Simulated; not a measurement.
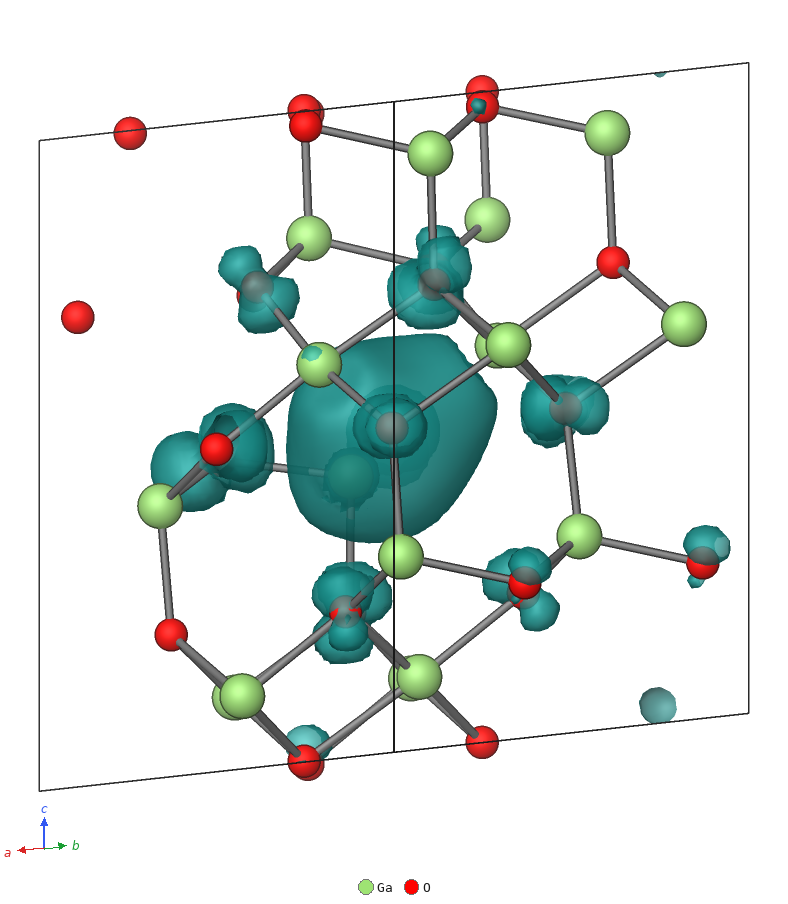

Figure. An oxygen vacancy in Ga2O3 (40-site supercell, relaxed). Density of the Kohn–Sham states between −1.92 and −0.91 eV from the Fermi level (set midway between the highest filled and lowest empty level), scaled to one electron: teal surface at 0.01 1/Å³, in the supercell (defect at the centre) seen along [110].

Host space group C2/m; k mesh 2×2×1, Gaussian smearing of 0.05 eV; spin-polarised. Periodic copies of the defect are only 6.1 Å apart, so its states may overlap. The defect started at one place with small seeded moments; other sites and spin states weren't tried.

Computed with an electronic-structure code, DFT PBE, scalar-relativistic, plane waves, PAW.

Core electrons are frozen (PAW), so the fields are smoothed inside the atomic spheres.

Describe this state.

Answer. The summed density of these states has much of its density in the empty site itself. Atomic cells share that density out among the neighbours: about 45 % lies on the three atoms within 2.0 Å of the site, out of 39. The largest shares are on one Ga atom 1.5 Å from the site (30 %), two O atoms 2.9 Å from the site (15 % together) and two Ga atoms 1.9 Å from the site (10 % together).
- Projected on a minimal set of atomic orbitals, a measure other than the cells, its character is O 2p (45 %), Ga 4p (30 %) and Ga 4s (20 %).
- The window holds 2 spin-orbitals, filled.
- The perfect supercell's gap on this k mesh is 2.4 eV (semilocal functionals narrow gaps, and a coarse mesh can miss the band edges).

Cost: 4 timed runs behind this (inputs of 39 to 40 atoms) took 4.1 s to 1.9 min of wall time each, on 4 threads of Intel Xeon Platinum 8488C (Sapphire Rapids). Launch command: `dft run input.yaml --threads 4 --pin off --max-ram 10240MiB --backend cpu --events-out ev --progress --plain --runs-dir out`. The hosts were shared, so the times are rough. The program was a development build.
